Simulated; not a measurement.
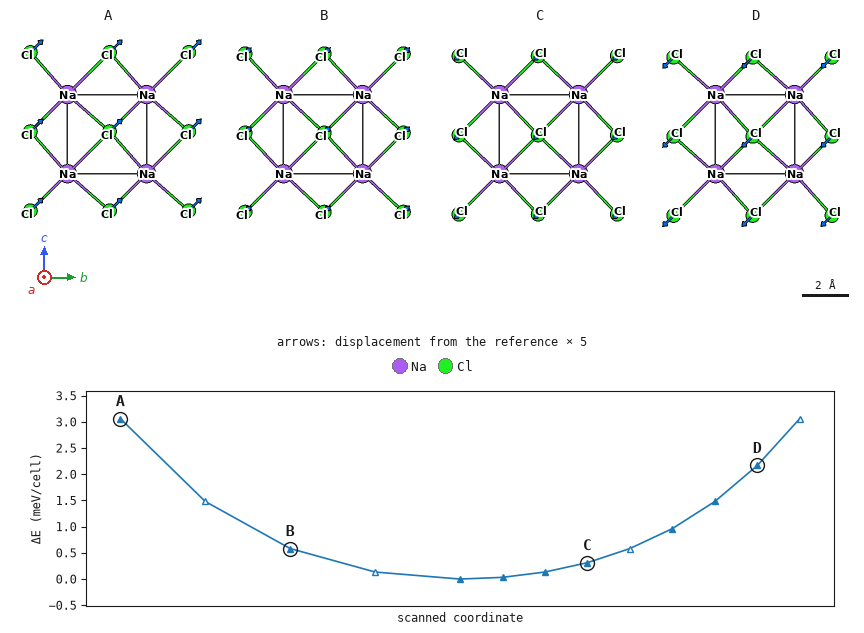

Frames of a one-coordinate scan of crystalline NaCl (Pm-3m). Hollow markers are points alike by symmetry, not computed again. The picture is a ball-and-stick view of the cell of the calculation, seen along the a axis. Blue arrows: displacements from the reference.

These are results of an electronic-structure code, DFT LDA, scalar-relativistic, plane waves, PAW, not measurements. Set-up: plane-wave cutoff 420 eV; k-point mesh 6 × 6 × 6; occupations gaussian; smearing width 0.05 eV; no spin polarisation. Energies (free energies at the smearing named) are counted from the cell as listed in its source, which wasn't relaxed.

> What is being scanned?

The whole Cl sublattice is shifted rigidly, towards the nearest copy of atom 1 (Na) at 3.033 Å, all else fixed. In the frames the displacement is −0.20 Å (A), −0.10 Å (B), 0.075 Å (C), 0.175 Å (D). Of the computed points the lowest is at the displacement 0.00 Å, 0.00 meV/cell. The end points stand at 3.06 meV/cell (−0.20 Å) and 3.06 meV/cell (0.20 Å). A fit over the points gives a curvature at zero of about 0.11 eV/Å² per cell. The well is symmetric. At the highest point the shortest interatomic distance is 2.83 Å, against 3.03 Å in the reference. The distortion takes the space group from Pm-3m to R3m.

Time and hardware: 9 of the runs behind this (LDA single point; inputs of 2 atoms) took 0.83 to 1.6 s of wall time each (median 1.5 s), on one thread (processor not recorded). The program was a development build.
